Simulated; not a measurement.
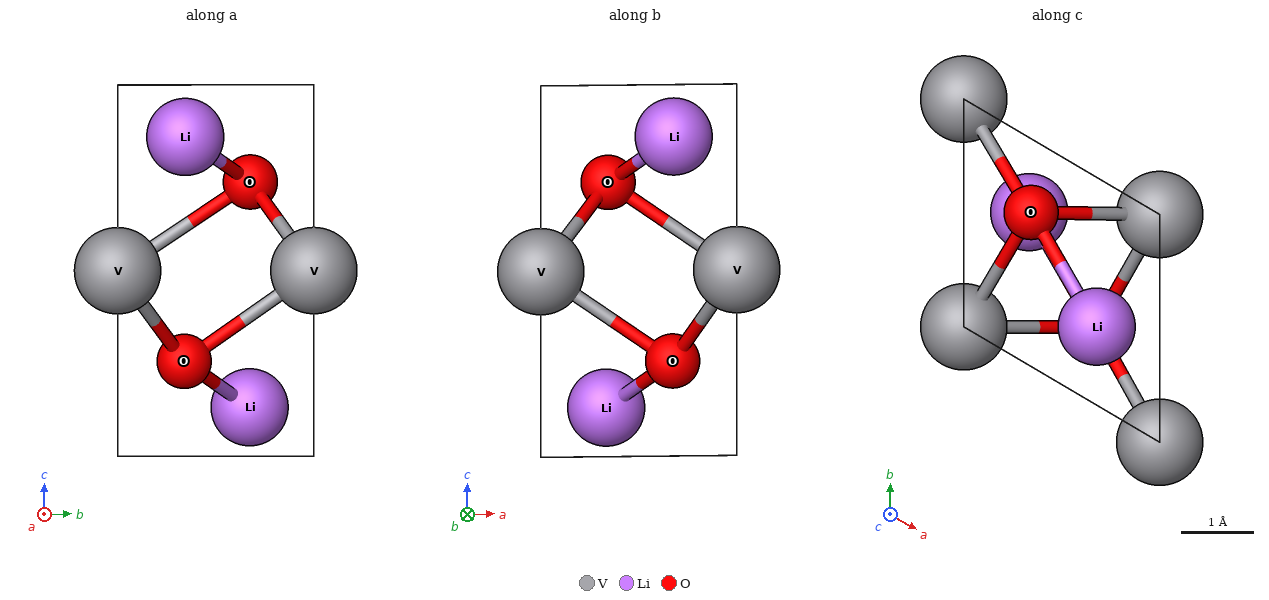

Ball-and-stick representation of a periodic structure, projected along the a axis, along the b axis and along the c axis. One unit cell is framed, with atoms on its boundary repeated.

Size of the cell: a = 3.20 Å, b = 3.21 Å, c = 5.23 Å, α = 90.32°, β = 89.33°, γ = 120.51°.

Connected in the drawing: Li–O up to 2.43 Å, O–V up to 2.78 Å (cut-off distances).

Q: Which compound is drawn?

A: Li₂VO₂. The cell holds 2 Li, 1 V, 2 O, counting shared atoms by their share.

Q: Does the bonding give isolated units, chains, sheets or a framework?

A: With all bonds counted the structure is a three-dimensional framework. Leaving out the bonds to Li, what remains is VO2 layers parallel to (001).

Q: Which higher symmetry does the arrangement come close to?

A: It is a distorted form of a primitive hexagonal structure, space group P-3m1 (No. 164) within 0.25 Å: CaAl₂Si₂ type.

The structure comes from a structure listed in the Materials Project. The cell was then strained or its atoms displaced on purpose. It was set up as input for a calculation with the program.

Cost: the PBE+U single point behind this (5 atoms in its input) was stopped at its time limit after 3 min of wall time on one thread of Intel Xeon at 2.5 GHz (Skylake/Cascade Lake), with a peak memory of 0.88 GiB. The host was shared, and the program was a development build.
